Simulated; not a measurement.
# VO2: a relaxation

The task: find the equilibrium cell of VO2, and whether it has a gap.

The COD entry's cell or inner coordinates are ideal or old and differ from later refinements, so a difference from it is no clean test against experiment.

Program: an electronic-structure code. Level of theory: DFT PBEsol, scalar-relativistic, plane waves, PAW. These are calculated values, not measurements.

1 further run of the same task is left out (set aside as unsound or not needed).

## 1. The system as given

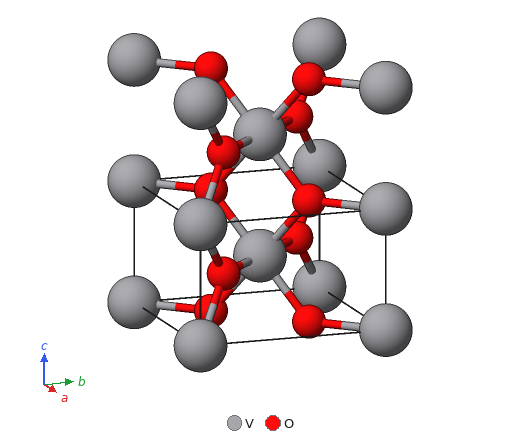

The starting structure, seen slightly off an axis (vanadium grey, oxygen red). 1×1×2 cells are drawn. Atoms on the faces are drawn again on the opposite ones.

Structure file:

```
V O
1.0
     4.53000    0.00000    0.00000
     0.00000    4.53000    0.00000
     0.00000    0.00000    2.86900
V O
2 4
Cartesian
  0.0000 0.0000 0.0000
  2.2650 2.2650 1.4345
  1.3817 1.3817 0.0000
  0.8834 3.6467 1.4345
  3.1483 3.1483 0.0000
  3.6467 0.8834 1.4345
```

The structure comes from the Crystallography Open Database.

## 2. A first look at the start

The input, input.yaml:

```yaml
crystal:
  lattice:
    - [4.53, 0.0, 0.0]
    - [0.0, 4.53, 0.0]
    - [0.0, 0.0, 2.869]
  atoms:
    - { symbol: V, position: [0.0, 0.0, 0.0] }
    - { symbol: V, position: [0.5, 0.5, 0.5] }
    - { symbol: O, position: [0.305, 0.305, 0.0] }
    - { symbol: O, position: [0.195, 0.805, 0.5] }
    - { symbol: O, position: [0.695, 0.695, 0.0] }
    - { symbol: O, position: [0.805, 0.195, 0.5] }
basis:
  ecutwfc: 420
kpoints:
  mp_grid: { grid: [4, 4, 6] }
hamiltonian:
  xc: pbesol
scf:
  occupations: { method: gaussian, width: 0.1 }
output:
  forces: true
  stress: true
  eigenvalues: true
```

Command:

```sh
dft run input.yaml --threads 4 --pin off --max-ram 10240MiB --backend cpu --events-out ev --progress --plain --runs-dir out
```

Standard output, cut to the lines that bear on the results:

```text
Warning: RAYON_NUM_THREADS=4 ignored (pool sized by the plan → 4); use --threads N
[...]
Pseudopotentials: kind: paw
Pseudopotential: V, paw, valence charge 13, recommended cutoff 420 eV (normal), V.paw
Pseudopotential: O, paw, valence charge 6, recommended cutoff 420 eV (normal), O.paw
Functional definition: PBEsol
[...]
Crystal: 6 atoms, lattice volume = 58.874 Å³
Basis set: ecut = 420 eV, 1153 PW (Γ), exchange–correlation on 64×64×40 points (8 copies of the dense FFT grid, shifted against one another)
Bands: 31, of which v1, the nominal top of the filled ones, is band 25 counted from 1 (24 counted from 0)
Symmetry: 16 space group operations
Space group: P42/mnm (ITA 136), of the structure as read, at distance tolerance 3.9e-5 Å
k-points: 24 of 96
[...]
SCF iter   1: F=—  HF=-8018.152094 eV  |F-HF|=—  |Δ(HF+E_count)|=         —  Δρ=2.36e-2  dr2=2.47e-1  ethr=1.77e-3  ⟨swp⟩=5.3  Hψ=2692  notcnv=0
[...]
SCF iter   6: F=-8018.097378 eV  HF=-8018.097378 eV  |F-HF|=8.57e-9  |Δ(HF+E_count)|=   1.39e-7  Δρ=8.33e-6  dr2=2.18e-8  ethr=2.00e-10  ⟨swp⟩=6.5  Hψ=2649  notcnv=0
[...]
SCF converged after 6 iterations
Free energy (F): -8018.097378 eV
[...]
E sigma→0 (E₀):  -8018.082146 eV
Entropy (-TS):   -0.030465 eV (-5.077 meV/atom)
Fermi energy:    11.217748 eV
[...]
--- Forces (eV/Å), atoms counted from 1 ---
  atom   1  V      0.00000000    -0.00000000     0.00000000
  atom   2  V      0.00000000     0.00000000     0.00000000
  atom   3  O     -0.33281508    -0.33281508     0.00000000
  atom   4  O      0.33281508    -0.33281508     0.00000000
  atom   5  O      0.33281508     0.33281508     0.00000000
  atom   6  O     -0.33281508     0.33281508     0.00000000
[...]
--- Stress (GPa, compression-positive) ---
       -2.618295       0.000000       0.000000
        0.000000      -2.618295       0.000000
        0.000000       0.000000     -12.655392
  P = ⅓ Tr σ = -5.9640 GPa (-59.640 kbar)
--- Band table (eV; the first three rows and the last of 24) ---
[...]
```

Run time: 1.4 s. Hardware: 4 threads of Arm Neoverse V1, shared host; peak memory 0.36 GiB.

From the probe: pressure -6.0 GPa, largest force 0.47 eV/Å, gap on this mesh none (metal). The gap decides the next run's mesh: 8×8×12 points.

## 3. Relaxing cell and atoms

input.yaml: that of step 2 with these lines changed.

```diff
@@ -6,4 +6,4 @@
   atoms:
-    - { symbol: V, position: [0.0, 0.0, 0.0] }
-    - { symbol: V, position: [0.5, 0.5, 0.5] }
+    - { symbol: V, position: [0.0, 0.0, 0.0], spin: 0.9 }
+    - { symbol: V, position: [0.5, 0.5, 0.5], spin: 0.9 }
     - { symbol: O, position: [0.305, 0.305, 0.0] }
@@ -15,3 +15,3 @@
 kpoints:
-  mp_grid: { grid: [4, 4, 6] }
+  mp_grid: { grid: [8, 8, 12] }
 hamiltonian:
@@ -24 +24,9 @@
   eigenvalues: true
+  populations: true
+magnetization:
+  spin_polarized: true
+relax:
+  adjacent_minimum: "off"
+  f_tol: 0.005
+  max_steps: 80
+  cell: { stress_tol: 0.05 }
```

Command:

```sh
dft run input.yaml --threads 4 --pin off --max-ram 10240MiB --backend cpu --events-out ev --progress --plain --runs-dir out
```

Standard output:

```text
Warning: RAYON_NUM_THREADS=4 ignored (pool sized by the plan → 4); use --threads N
Engine: dft, aarch64-unknown-linux-gnu
[... 4 set-up lines as earlier in the session ...]
  exchange = pbesol_x
  correlation = pbesol_c
Crystal: 6 atoms, lattice volume = 58.874 Å³
Basis set: ecut = 420 eV, 1153 PW (Γ), exchange–correlation on 64×64×40 points (8 copies of the dense FFT grid, shifted against one another)
Bands: 32, of which v1, the nominal top of the filled ones, is band 25 counted from 1 (24 counted from 0)
[... 2 set-up lines as earlier in the session ...]
Magnetic group: BNS 136.495 (UNI 1155), of the structure as read, at distance tolerance 3.9e-5 Å
k-points: 105 of 768
Non-local potential: V, projectors of the file, l = 0: 3, l = 1: 2, l = 2: 3, l = 3: 1
Non-local potential: O, projectors of the file, l = 0: 2, l = 1: 2, l = 2: 1
PAW form: soft (Blöchl's): semilocal exchange-correlation on the pseudo side does not see the compensation charge
PAW frozen core: V, regenerated for the run's functional, and the local potential with it (the file was generated under x = pbe(κ = 0.804, μ = 0.2195149727645171), c = pbe(β = 0.06672455060314922))
PAW frozen core: O, regenerated for the run's functional, and the local potential with it (the file was generated under x = pbe(κ = 0.804, μ = 0.2195149727645171), c = pbe(β = 0.06672455060314922))
PAW one-centre angular grid: V, 590 points (default); XC on 64 Gauss nodes
PAW one-centre angular grid: O, 110 points (default); XC on 64 Gauss nodes
Initial density: superposition of atomic densities (chi_scale 0.1, normalization cell, long waves kept (reshape's long-wave potential 0.00 eV rms))
Starting moments: Σ|m| = 1.8 μB on 2 of 6 sites
Initial wavefunctions: pseudopotential atomic-orbital guess
Functional: x = pbesol(κ = 0.804, μ = 0.12345679012345678), c = pbesol(β = 0.046)
iter 1 solved again at ethr=2.36e-3 eV; its pass at ethr=3.10e-3 eV (dr2=1.18e0 eV) is discarded
SCF iter   1: F=—  HF=-8018.717787 eV  |F-HF|=—  |Δ(HF+E_count)|=         —  Δρ=2.85e-2 (↑2.51e-2 ↓2.85e-2)  dr2=1.19e0  dr2_m=7.26e-2  M=1.822 μB ∫|m|=1.963 μB  β_m=0.30  ethr=2.36e-3  ⟨swp⟩=1.0  Hψ=31583  notcnv=0
Mixer restart at iter 1: flushing history
preconditioner: auto → Kerker (q_TF=auto, 2.655 Å⁻¹)  [metal: Δε(μ)=0.002 eV  Ē_g=9.861 eV  σ=0.100 eV  W_gap=0.01  n_scr=18 (ndim 8)  ℏωp=28.2 eV  f_vac=0.000  D(μ)=4.96/eV (n_scr^D=62)]
spin=Collinear: Kerker preconditioning applied to the charge; magnetization (m = ρ↑ − ρ↓) channel mixes plain (no charge-response kernel on spin).
SCF iter   2: F=—  HF=-8018.177355 eV  |F-HF|=—  |Δ(HF+E_count)|=   5.40e-1  Δρ=2.18e-2 (↑2.18e-2 ↓2.04e-2)  dr2=7.24e-1  dr2_m=5.12e-2  M=1.871 μB ∫|m|=2.035 μB  β_m=0.61  ethr=2.36e-3  ⟨swp⟩=2.0  Hψ=8021  notcnv=0
SCF iter   3: F=—  HF=-8018.296026 eV  |F-HF|=—  |Δ(HF+E_count)|=   1.19e-1  Δρ=8.55e-3 (↑8.53e-3 ↓8.55e-3)  dr2=1.86e-1  dr2_m=9.12e-3  M=1.976 μB ∫|m|=2.218 μB  β_m=0.70  ethr=1.45e-3  ⟨swp⟩=2.0  Hψ=10759  notcnv=0
SCF iter   4: F=—  HF=-8018.225003 eV  |F-HF|=—  |Δ(HF+E_count)|=         —  Δρ=4.46e-3 (↑3.30e-3 ↓4.46e-3)  dr2=2.63e-2  dr2_m=1.11e-3  M=2.000 μB ∫|m|=2.365 μB  β_m=0.70  ethr=3.72e-4  ⟨swp⟩=2.8  Hψ=13127  notcnv=0  defer=153
Mixer restart at iter 4: flushing history
SCF iter   5: F=—  HF=-8018.248857 eV  |F-HF|=—  |Δ(HF+E_count)|=   2.39e-2  Δρ=2.02e-3 (↑1.64e-3 ↓2.02e-3)  dr2=7.83e-3  dr2_m=2.83e-4  M=2.000 μB ∫|m|=2.379 μB  β_m=0.85  ethr=5.26e-5  ⟨swp⟩=2.2  Hψ=11171  notcnv=0  defer=215
SCF iter   6: F=—  HF=-8018.255557 eV  |F-HF|=—  |Δ(HF+E_count)|=   6.70e-3  Δρ=6.20e-4 (↑5.86e-4 ↓6.20e-4)  dr2=1.08e-3  dr2_m=3.65e-6  M=2.000 μB ∫|m|=2.391 μB  β_m=0.92  ethr=1.57e-5  ⟨swp⟩=2.4  Hψ=10313  notcnv=0  defer=215
SCF iter   7: F=—  HF=-8018.255754 eV  |F-HF|=—  |Δ(HF+E_count)|=   1.97e-4  Δρ=6.96e-4 (↑6.96e-4 ↓6.59e-4)  dr2=9.38e-4  dr2_m=2.58e-6  M=2.000 μB ∫|m|=2.396 μB  β_m=0.81  ethr=2.16e-6  ⟨swp⟩=2.1  Hψ=11447  notcnv=0  defer=215
SCF iter   8: F=—  HF=-8018.255949 eV  |F-HF|=—  |Δ(HF+E_count)|=   1.95e-4  Δρ=2.29e-4 (↑1.90e-4 ↓2.29e-4)  dr2=1.29e-4  dr2_m=5.18e-7  M=2.000 μB ∫|m|=2.395 μB  β_m=0.90  ethr=1.88e-6  ⟨swp⟩=2.2  Hψ=9318  notcnv=0  defer=215
SCF iter   9: F=—  HF=-8018.255969 eV  |F-HF|=—  |Δ(HF+E_count)|=   2.00e-5  Δρ=4.99e-5 (↑4.99e-5 ↓1.83e-5)  dr2=1.59e-6  dr2_m=3.03e-7  M=2.000 μB ∫|m|=2.394 μB  β_m=0.95  ethr=2.58e-7  ⟨swp⟩=2.2  Hψ=9769  notcnv=0  defer=215
SCF iter  10: F=—  HF=-8018.255935 eV  |F-HF|=—  |Δ(HF+E_count)|=   3.37e-5  Δρ=2.10e-5 (↑2.10e-5 ↓8.42e-6)  dr2=3.35e-7  dr2_m=4.41e-8  M=2.000 μB ∫|m|=2.393 μB  β_m=0.97  ethr=3.18e-9  ⟨swp⟩=2.4  Hψ=11342  notcnv=0  defer=215
SCF iter  11: F=—  HF=-8018.255935 eV  |F-HF|=—  |Δ(HF+E_count)|=   2.14e-8  Δρ=3.50e-6 (↑3.50e-6 ↓3.08e-6)  dr2=1.57e-8  dr2_m=6.56e-10  M=2.000 μB ∫|m|=2.393 μB  β_m=0.98  ethr=6.69e-10  ⟨swp⟩=2.0  Hψ=11265  notcnv=0  defer=215
SCF iter  12: F=-8018.255935 eV  HF=-8018.255935 eV  |F-HF|=5.09e-11  |Δ(HF+E_count)|=   1.74e-9  Δρ=6.29e-7 (↑6.29e-7 ↓5.48e-7)  dr2=7.34e-10  dr2_m=2.34e-11  M=2.000 μB ∫|m|=2.393 μB  ethr=3.15e-11  ⟨swp⟩=3.8  Hψ=21814  notcnv=0
SCF 1 converged in 12 iterations: F = -8018.255935 eV  dr2 = 7.34e-10
relax step   1: F+E_penalty+E_count = -8018.25593541 eV  Δ(F+E_penalty+E_count) = +0.000e0 eV  max|allowed force component| = 3.546e-1 eV/Å  Δτ_max = 0.0000 Å  P = -3.640 GPa  Ω = 58.874 Å³  (12 SCF iters, dr2 threshold 1.00e-7 eV, accepted)
[... from here on, the SCF cycles and remarks between the steps are left out ...]
relax step   2: F+E_penalty+E_count = -8018.31588616 eV  Δ(F+E_penalty+E_count) = -5.995e-2 eV  max|allowed force component| = 1.812e-1 eV/Å  Δτ_max = 0.0211 Å  P = -1.655 GPa  Ω = 58.289 Å³  energy of the carried Pulay correction = +3.314e-3 eV  (8 SCF iters, dr2 threshold 6.00e-7 eV, accepted)
relax step   3: F+E_penalty+E_count = -8018.33087098 eV  Δ(F+E_penalty+E_count) = -1.498e-2 eV  max|allowed force component| = 6.179e-2 eV/Å  Δτ_max = 0.0135 Å  P = +0.623 GPa  Ω = 57.624 Å³  energy of the carried Pulay correction = +7.115e-3 eV  (8 SCF iters, dr2 threshold 6.00e-7 eV, accepted)
relax step   4: F+E_penalty+E_count = -8018.33101867 eV  Δ(F+E_penalty+E_count) = -1.477e-4 eV  max|allowed force component| = 2.130e-2 eV/Å  Δτ_max = 0.0054 Å  P = -0.337 GPa  Ω = 57.752 Å³  energy of the carried Pulay correction = +6.381e-3 eV  (7 SCF iters, dr2 threshold 6.00e-7 eV, accepted)
relax step   5: F+E_penalty+E_count = -8018.33147659 eV  Δ(F+E_penalty+E_count) = -4.579e-4 eV  max|allowed force component| = 1.828e-5 eV/Å  Δτ_max = 0.0014 Å  P = -0.000 GPa  Ω = 57.697 Å³  energy of the carried Pulay correction = +6.696e-3 eV  (7 SCF iters, dr2 threshold 3.76e-7 eV, accepted)
relax step   6: F+E_penalty+E_count = -8018.32628544 eV  Δ(F+E_penalty+E_count) = +5.191e-3 eV  max|allowed force component| = 4.032e-6 eV/Å  Δτ_max = 0.0000 Å  P = -0.167 GPa  Ω = 57.697 Å³  stress off target by 3.33e-1 GPa  SCF on the basis re-selected at this cell (its energy is not comparable with the rows above)  (9 SCF iters)
relax step   7: F+E_penalty+E_count = -8018.32652942 eV  Δ(F+E_penalty+E_count) = -2.440e-4 eV  max|allowed force component| = 2.447e-4 eV/Å  Δτ_max = 0.0003 Å  P = -0.006 GPa  Ω = 57.662 Å³  energy of the carried Pulay correction = +1.996e-4 eV  (6 SCF iters, dr2 threshold 2.77e-7 eV, accepted)
relax step   8: F+E_penalty+E_count = -8018.32628339 eV  Δ(F+E_penalty+E_count) = +2.460e-4 eV  max|allowed force component| = 2.300e-4 eV/Å  Δτ_max = 0.0000 Å  P = -0.009 GPa  Ω = 57.662 Å³  stress off target by 1.85e-2 GPa  SCF on the basis re-selected at this cell (its energy is not comparable with the rows above)  (6 SCF iters)
basis re-selected at this cell: Δ(F+E_penalty+E_count) = +2.460e-4 eV, ΔP = -0.003 GPa vs the last step (what re-selecting the basis moved, of the pressure what is left beyond the Pulay correction that the steps carried, after the strain that the cell walked since its last selection, with what the two solves' SCF thresholds leave and, on support functions, any second-order correction that the steps lacked; it is no measure of the basis error at this ecutwfc). This SCF's stress stands 1.85e-2 GPa from its target on what of the cell is left free (relax.cell.stress_tol is 5.00e-2 GPa) and its largest allowed force component is 2.30e-4 eV/Å (relax.f_tol is 5.00e-3 eV/Å): within both
SCF converged after 6 iterations
Magnetization: 1.9762 μB (25.9881 up, 24.0119 down)
Absolute magnetization: 2.3142 μB (∫|ρ↑−ρ↓|, with the PAW one-centre terms)
Spin contamination: 0.0313 ħ² per cell (⟨S²⟩ above its minimum at these occupations)
Per-site moments (μB) at R_I (Å): [(0.7944465948920452, 0.7855920428994145), (0.7944465948920456, 0.7855920428994145), (-0.03593610629775329, 0.7855920428994145), (-0.03593610629775316, 0.7855920428994145), (-0.03593610629775337, 0.7855920428994146), (-0.03593610629775319, 0.7855920428994145)]
Free energy (F): -8018.326283 eV
Harris-Foulkes:  -8018.326283 eV  (|F-HF|=1.82e-12)
Internal energy: -8018.311255 eV  (E = F + TS)
E sigma→0 (E₀):  -8018.318769 eV
Entropy (-TS):   -0.015029 eV (-2.505 meV/atom)
Fermi energy:    11.358209 eV
--- Per-component energies (eV) ---
  E_band       = -430.698371
  E_kinetic    = 1369.790408
  E_local      = -3520.423808  (includes V_loc(G=0)·N_el)
  E_nonlocal   = 96.445516
  E_hartree    = 1426.896250
  E_xc         = -549.906071
  E_vxc        = -703.163404  (∫ρ·V_xc dr)
  E_paw        = -2776.182878  (= ΣΔE_a)
  E_vpaw       = -527.149811  (= ΣTr[D̂ρ^β])
  E_aug_tail   = 0.010326  (compensation charges beyond the density's cutoff)
  E_ewald      = -4065.381506
  E_core_change = 0.440510  (= ΣΔE_core)
  E_smearing   = -0.015029  (= −TS)
  E_closure    = -0.000000  (closes the sum)
  Σ components = -8018.326283   (vs F -8018.326283, Δ=0.00e0)
--- Forces (eV/Å), atoms counted from 1 ---
  atom   1  V      0.00000000     0.00000000     0.00000000
  atom   2  V      0.00000000    -0.00000000     0.00000000
  atom   3  O     -0.00023000    -0.00023000     0.00000000
  atom   4  O      0.00023000    -0.00023000     0.00000000
  atom   5  O      0.00023000     0.00023000     0.00000000
  atom   6  O     -0.00023000     0.00023000     0.00000000
  max |Σ_I F_I| component: 1.73e-18 eV/Å
--- Stress (GPa, compression-positive) ---
       -0.003778       0.000000       0.000000
        0.000000      -0.003778       0.000000
        0.000000       0.000000      -0.018506
  P = ⅓ Tr σ = -0.0087 GPa (-0.087 kbar)
--- Band table (eV; the first three rows and the last of 210) ---
  k-point 0 ↑: bands = ["-54.4553", "-54.4447", "-28.4211", "-28.4211", "-28.3214", "-28.3214", "-28.3159", "-28.2936", "-8.8739", "-7.3471", "-6.8038", "-6.8038", "3.2727", "3.8749", "4.1941", "5.7815", "5.7815", "6.7207", "6.7207", "7.8066", "9.2109", "9.2983", "9.2983", "9.7375", "10.2684", "10.4651", "11.0418", "11.0418", "11.0833", "13.2712", "13.3671", "15.5103"]
[... 3 lines left out ...]
--- Relaxed structure (6 steps of the walk, 6 accepted, 2 SCFs on fresh bases) ---
  F+E_penalty+E_count = -8018.32628339 eV   max|allowed force component| = 2.300e-4 eV/Å   (the final SCF, on the basis selected at the relaxed cell)
  cell:  # Å, volume = 57.6617 Å³
    - [4.536102039557919, -9.811628459257899e-35, 0.0]
    - [-9.811628459257899e-35, 4.536102039557919, 0.0]
    - [0.0, 0.0, 2.802345696502465]
  atoms:
    - { symbol: V, position: [2.712499916446441e-19, 9.97242616340455e-22, 0.0] }
    - { symbol: V, position: [0.5, 0.5, 0.5] }
    - { symbol: O, position: [0.2989332863362596, 0.29893328633625965, 0.0] }
    - { symbol: O, position: [0.2010667136637405, 0.7989332863362597, 0.5] }
    - { symbol: O, position: [0.7010667136637404, 0.7010667136637404, 0.0] }
    - { symbol: O, position: [0.7989332863362597, 0.2010667136637405, 0.5] }
--- Löwdin populations: 6 sites ---
  site symbol       q [e]    m [muB]
     0      V     11.6809     1.0743
     1      V     11.6809     1.0743
     2      O      6.6174    -0.0472
     3      O      6.6174    -0.0472
     4      O      6.6174    -0.0472
     5      O      6.6174    -0.0472
  spilling = 0.003373 (of n_electrons = 50.000000)
```

It took 59 s on 4 threads of Arm Neoverse V1, shared host; peak memory 0.6 GiB.

Relaxation path:

| step | E - E(step 1) (eV/cell) | largest force component (eV/Å) | pressure (GPa) | volume (Å³) |
| --- | --- | --- | --- | --- |
| 1 | 0.0000 | 0.3546 | -3.64 | 58.87 |
| 2 | -0.0600 | 0.1812 | -1.66 | 58.29 |
| 3 | -0.0749 | 0.0618 | 0.62 | 57.62 |
| 4 | -0.0751 | 0.0213 | -0.34 | 57.75 |
| 5 | -0.0755 | 0.0000 | 0.00 | 57.70 |
| 6 | -0.0703 | 0.0000 | -0.17 | 57.70 |
| 7 | -0.0706 | 0.0002 | -0.01 | 57.66 |
| 8 | -0.0703 | 0.0002 | -0.01 | 57.66 |

Step 1 is the start. Steps 6, 8 each repeat the geometry before them on a plane-wave basis chosen anew, so the energy can jump there without any move.

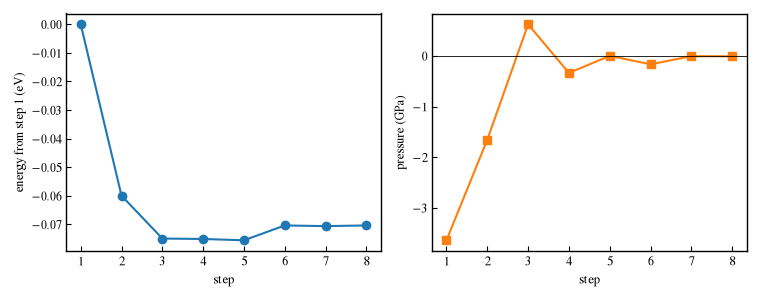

Energy and pressure along the relaxation.

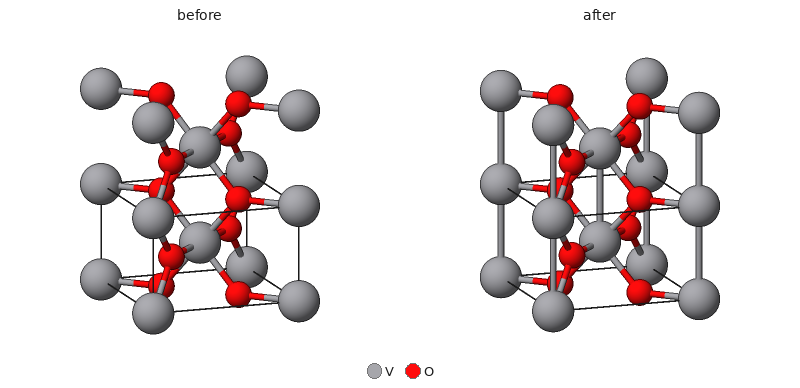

The structure before (left) and after (right) the relaxation, drawn at the same scale. The change is too small to see at this scale.

|  | before | after | change |
| --- | --- | --- | --- |
| a (Å) | 4.530 | 4.536 | +0.1 % |
| b (Å) | 4.530 | 4.536 | +0.1 % |
| c (Å) | 2.869 | 2.802 | -2.3 % |
| volume (Å³/atom) | 9.81 | 9.61 | -2.1 % |
| shortest distance (Å) | 1.902 | 1.904 | +0.1 % |
| space group (0.01 Å) | P4_2/mnm | P4_2/mnm | same |

Forces and stress were held to the start's 16 operations: a distortion of lower symmetry was not tested.

Site by site:

| atom | moment in the atom's sphere (μB) | Löwdin electrons |
| --- | --- | --- |
| V1 | 0.79 | 11.68 |
| V2 | 0.79 | 11.68 |
| O3 | -0.04 | 6.62 |
| O4 | -0.04 | 6.62 |
| O5 | -0.04 | 6.62 |
| O6 | -0.04 | 6.62 |

The Löwdin counts miss 0.17 of the 50 electrons, which the atomic orbitals do not span, so they are no charges.

[end of part 1 of 2]
